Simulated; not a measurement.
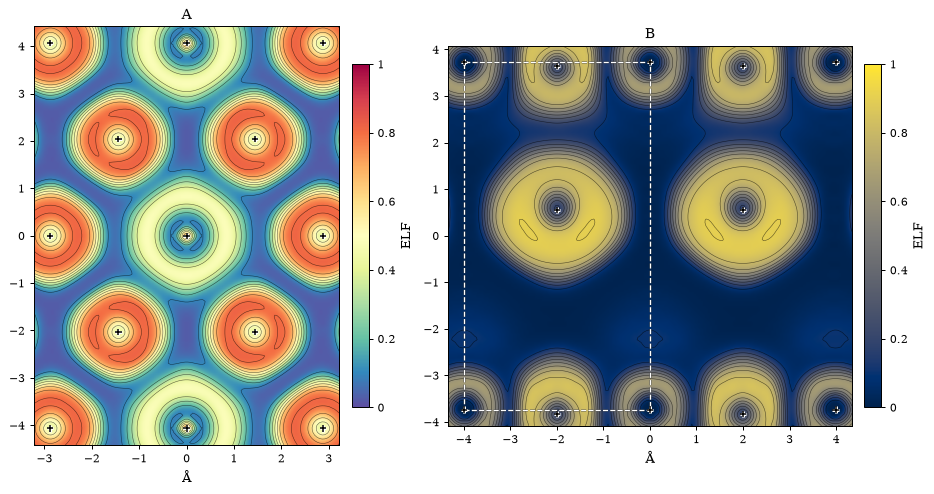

The electron localisation function of 2 systems, each on a plane through atoms (crosses mark nuclei in the plane).

All numbers below come from DFT PBE+D3(BJ), scalar-relativistic, plane waves, PAW.

System 1: BiF₃, the (101) plane of the conventional cell. Space group Fm-3m.

```xyz
16
Lattice="5.7507 0.0000 0.0000 0.0000 5.7507 0.0000 0.0000 0.0000 5.7507" Properties=species:S:1:pos:R:3 pbc="T T T"
Bi    0.0000    0.0000    0.0000
Bi    2.8754    2.8754    0.0000
Bi    2.8754    0.0000    2.8754
Bi    0.0000    2.8754    2.8754
F     2.8754    0.0000    0.0000
F     0.0000    2.8754    0.0000
F     0.0000    0.0000    2.8754
F     2.8754    2.8754    2.8754
F     1.4377    1.4377    1.4377
F     4.3131    4.3131    1.4377
F     4.3131    1.4377    4.3131
F     1.4377    4.3131    4.3131
F     4.3131    1.4377    1.4377
F     1.4377    4.3131    1.4377
F     1.4377    1.4377    4.3131
F     4.3131    4.3131    4.3131
```

System 2: TiClO, the (100) plane of the conventional cell. Space group Pmmn; computed without spin polarisation.

```
CELL_PARAMETERS angstrom
3.22952 0.00000 0.00000
0.00000 3.98691 0.00000
0.00000 0.00000 7.46743
ATOMIC_POSITIONS crystal
Ti 0.00000 0.50000 0.90650
Ti 0.50000 0.00000 0.09350
Cl 0.50000 0.50000 0.66772
Cl 0.00000 0.00000 0.33228
O 0.00000 0.00000 0.91856
O 0.50000 0.50000 0.08144
```

### Match each panel to its system.

Panel A is system 1, BiF₃: the plane holds Bi and F. Bi–F (2.49 Å): the ELF is about 0.15 at the midpoint: no shared electron pair shows on this line. Panel B is system 2, TiClO: the plane holds Ti, Cl and O. Ti–O (2.00 Å): the ELF peaks at about 0.85 in the valence shell of O, 0.6 Å from its nucleus, and is about 0.15 at the midpoint (no shared electron pair shows on this line).

Time and hardware: of two timed runs behind this (inputs of 4 to 6 atoms), the shorter took 11 s of wall time and the longer 1.8 min, on one thread of Arm Neoverse V2. For example: PBE+D3(BJ) cell relaxation, 11 s. Launch command: `dft run input.yaml --threads 1 --pin off --max-ram 2560MiB --backend cpu --events-out ev --progress --plain --runs-dir out`. The hosts were shared with other jobs. The program was a development build.
